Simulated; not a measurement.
System: CsCl.

```yaml
crystal:
  lattice:
    - [0.00000, 4.13683, 0.00000]
    - [0.00000, 0.00000, 4.13683]
    - [4.36932, 0.00000, 0.00000]
  atoms:
    - { symbol: Cs, position: [0.00000, 0.00000, 0.00000] }
    - { symbol: Cl, position: [0.50000, 0.50000, 0.50000] }
```

Space group P4/mmm; a cell that goes back to a database of computed crystals (as listed there, or changed since), not necessarily the ambient phase; started from the database structure prototype, which need not be the ambient phase; changed on purpose from its base cell (uniaxial x strain +5.6%).

Computed with DFT, r2SCAN, plane waves, PAW.

Question: What will maps of the valence pseudo-density and electron localisation function show?

Answer: Cs–Cl (3.65 Å): the density is about 0.06 e/Å³ at the midpoint; the ELF is about 0.05 at the midpoint (a largely ionic contact).

Question: Metal or insulator at this level of theory?

Answer: It is gapped, with a Kohn–Sham gap of 5.6 eV at the computed k-points, an upper bound to the gap of this method.

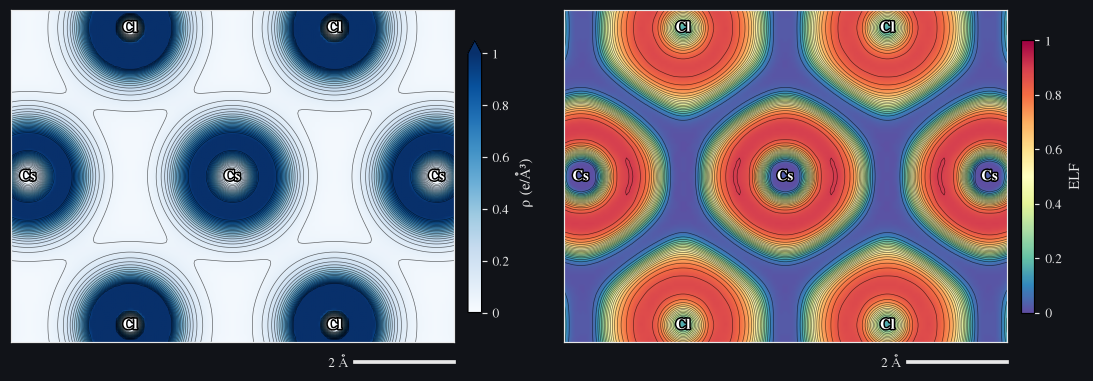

Computed valence pseudo-density and electron localisation function on the (011̄) plane of the conventional cell, in this order. 

The density is the valence pseudo-density of a PAW calculation; it isn't the true density close to the nuclei.

Cost: the r2SCAN single point behind this (2 atoms in its input) took 2 s of wall time on 4 threads of Arm Neoverse V2, with a peak memory of 0.51 GiB. Launch command: `dft run input.yaml --threads 4 --pin off --max-ram 5529MiB --backend cpu --events-out ev --progress --plain --runs-dir out`. The host was shared, and the program was a development build.
